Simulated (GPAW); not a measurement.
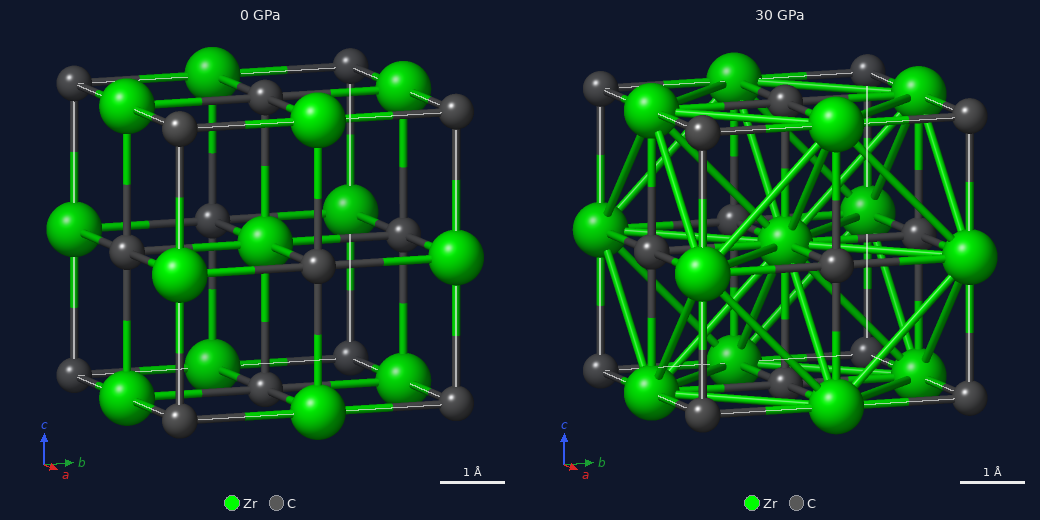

ZrC, rock salt (NaCl type), space group Fm-3m (No. 225), relaxed (cell and atoms) under a series of hydrostatic pressures; the conventional cell is drawn at the lowest and the highest, to one scale (sticks follow a distance rule). The start was a structure as deposited in the Crystallography Open Database.

Alike in all runs: GPAW 26.7.0; functional PBEsol; potentials PAW data sets generated in the run's folder for this functional; cutoff 800 eV; k mesh 10 × 10 × 10 on the run's cell of 2 atoms; occupations fermi-dirac, width 0.05 eV; no spin polarisation; no spin-orbit coupling.

| pressure (GPa) | volume (Å³/atom) | a (Å) |
| --- | --- | --- |
| 0.0 | 12.673 | 4.663 |
| 2.0 | ? | ? |
| 5.0 | 12.419 | 4.632 |
| 10.0 | 12.189 | 4.603 |
| 19.9 | 11.784 | 4.551 |
| 29.8 | 11.436 | 4.506 |

> What equation of state do the given rows imply, and what volume does it predict for the missing row?

The fit gives V0 = 12.67 Å³/atom, B0 = 237 GPa and B0′ = 4.0, which puts the volume at 2.0 GPa at 12.57 Å³/atom. The run gave volume 12.568 Å³/atom; a 4.650 Å.

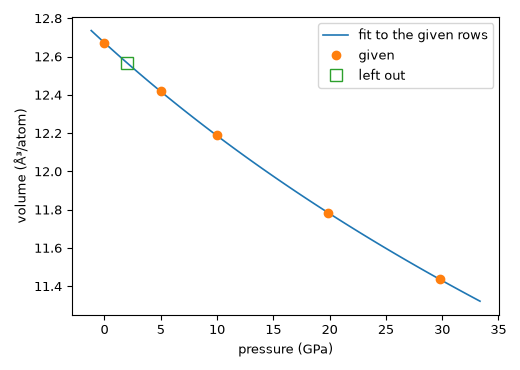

Volume against pressure, with the fit. The structure was kept in its own symmetry, so a change to another phase within this range wouldn't be seen.

Caveat: later steps reuse the first step's grids.

Cost: 6 timed runs behind this (PBEsol cell relaxation; inputs of 2 atoms) took 46 to 48 s of wall time each (median 47 s), on one thread of Intel Xeon 6975P-C (Granite Rapids). The hosts were shared with other jobs, which can slow a run.
